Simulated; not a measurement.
System: HfN, space group Fm-3m (No. 225).

The given structure:
```
CELL_PARAMETERS angstrom
0.00000 2.25090 2.25090
2.25090 0.00000 2.25090
2.25090 2.25090 0.00000
ATOMIC_POSITIONS crystal
Hf 0.00000 0.00000 0.00000
N 0.50000 0.50000 0.50000
```

Method: volume, enthalpy and cell of a crystal along a series of hydrostatic pressures at zero temperature, keeping its symmetry; changes are against the given cell; the k mesh follows the cell and the gap; plane waves with PAW datasets, Γ-centred k mesh. Level: PBEsol, no spin polarisation.

wave cutoff 420 eV; occupations Gaussian; k mesh at zero pressure 16×16×16; smearing width at zero pressure 0.1 eV.

The change of b equals the change of a; the change of c equals the change of a.

Predict the volume change and change of a against applied pressure. The applied pressure takes the values −3, 0, 3, 8, 15, 30, 60 GPa.

The volume change falls from 1.07 % at applied pressure −3 GPa to −14.18 % at 60 GPa. The change of a falls from 0.36 % at applied pressure −3 GPa to −4.97 % at 60 GPa. The solid is metallic at every point.

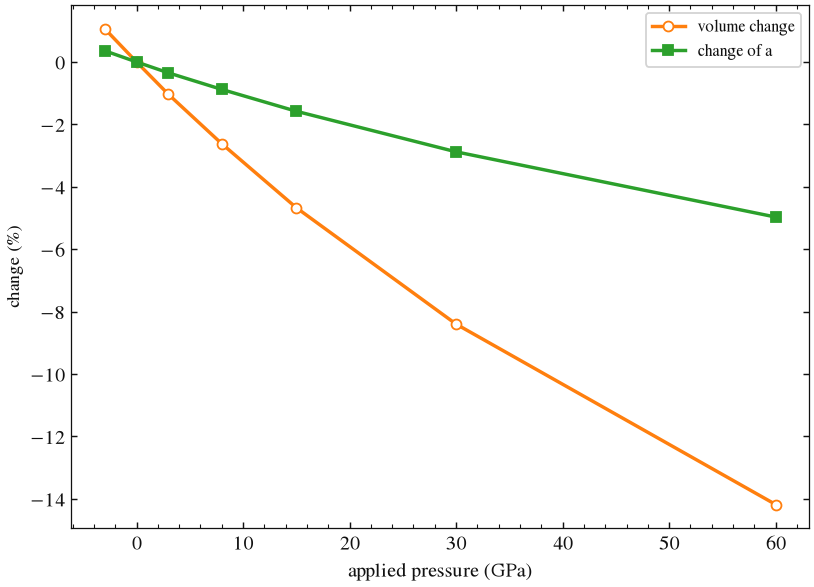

Note: far from the equilibrium volume; no spin polarisation, a magnetic state may lie lower; odd electron count without spin.

Timing: 7 timed runs behind this (inputs of 2 atoms) took 19 to 42 s of wall time each (median 25 s), on one thread of Arm Neoverse N1 or Arm Neoverse V1. Among them: PBEsol cell relaxation, 22 s. Launch command: `dft run input.yaml --threads 1 --pin off --max-ram 2560MiB --backend cpu --events-out ev --progress --plain --runs-dir out`. The hosts were shared with other jobs. The program was a development build.
